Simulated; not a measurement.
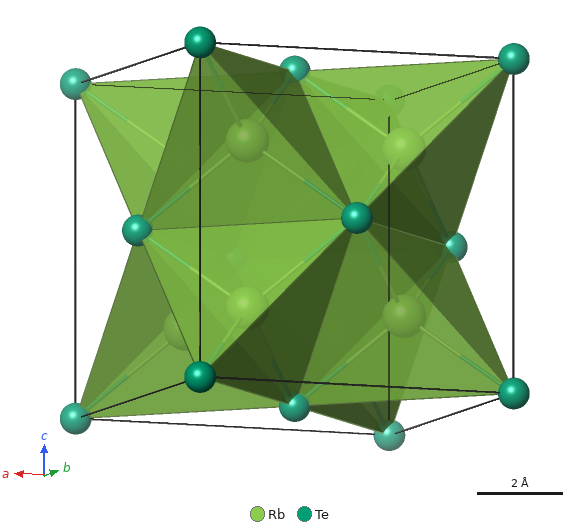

We look at a polyhedral model of the crystal from a general direction. Lines trace the edges of the conventional unit cell. Cell: a = 7.965 Å, b = 7.965 Å, c = 7.965 Å, α = 90.00°, β = 90.00°, γ = 90.00°.

- It has the composition Rb$_{2}$Te.
- Space group Fm-3m (No. 225), lattice face-centred cubic.
- In terms of structure types, this is antifluorite.
- It has 12 atoms to the cell (8 Rb, 4 Te).
- The polyhedra are RbTe4 tetrahedra; they share corners and edges.
- Around each Rb lie four Te in a tetrahedral arrangement at about 3.4 Å. Te bonds to eight Rb in a cubic arrangement at about 3.4 Å.
- The bonds build a three-dimensional framework.

Starting structure: a structure listed in the Materials Project. Earlier steps of the study may have refined or changed the cell and positions. It was set up as input for a calculation with the program.

Timing: the PBEsol single point behind this (3 atoms in its input) lasted 1.2 s of wall time on one thread (processor not recorded). The program was a development build.
